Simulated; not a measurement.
# AgSbTe2: a single-point run

Wanted: a converged single-point run for AgSbTe2, and a check of what comes out. The structure is shown as the input types it.

Computed with an electronic-structure code (density functional or hybrid calculation with the settings of its input, plane waves (as first typed), unless a step's input says otherwise).

## (1) Starting point

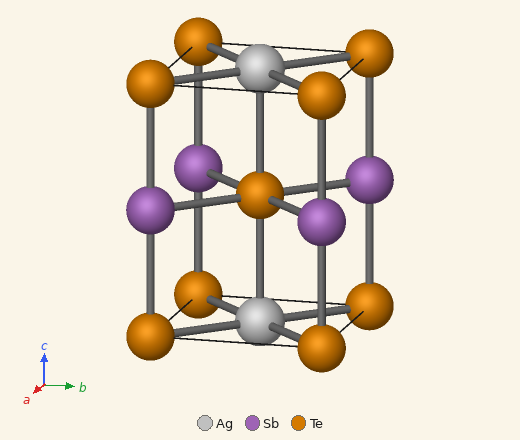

Start, viewed slightly off an axis; silver light grey, antimony purple, tellurium orange. Atoms on the faces are drawn again on the opposite ones.

The cell carries a charge of +100 e.

Coordinates:

```
Ag Sb Te
1.0
     4.25688    0.00000    0.00000
     0.00000    4.25688    0.00000
     0.00000    0.00000    6.24134
Ag Sb Te
1 1 2
Direct
  0.50000 0.50000 0.00000
  0.00000 0.00000 0.50000
  0.00000 0.00000 0.00000
  0.50000 0.50000 0.50000
```

## (2) The calculation

input.yaml

```yaml
crystal:
  lattice:
    - [4.256884375, 0.0, 0.0]
    - [0.0, 4.256884375, 0.0]
    - [0.0, 0.0, 6.2413436484]
  atoms:
    - { symbol: Ag, position: [0.5, 0.5, 0.0] }
    - { symbol: Sb, position: [0.0, 0.0, 0.5] }
    - { symbol: Te, position: [0.0, 0.0, 0.0] }
    - { symbol: Te, position: [0.5, 0.5, 0.5] }
kpoints:
  mp_grid: { grid: [4, 4, 4] }
hamiltonian:
  xc: r2scan
scf:
  occupations: { method: fermi_dirac, width: 0.02 }
  n_extra_bands: 5
  max_iter: 96
output:
  forces: true
  stress: true
  eigenvalues: true
total_charge: 100
```

The run is started by

```console
$ dft run input.yaml --threads 4 --pin off --max-ram 3686MiB --backend cpu --events-out ev --progress --plain --runs-dir out
```

Q: Will this input give a usable result? If not, why, and what should change?

The program refused the input before any cycle. The line that matters: «inconsistent input (total_charge): 100 leaves -34.000 electrons of the 66 valence electrons — a charged cell must keep at least one electron»

Look at the input: total_charge is 100. Each setting is valid alone, but not together.

Fix: delete total_charge (the default then holds).

Timing: the run behind this (4 atoms in its input) lasted 0.13 s of wall time on 4 threads of Arm Neoverse V1. The host was shared, so the time is rough. The program was a development build.
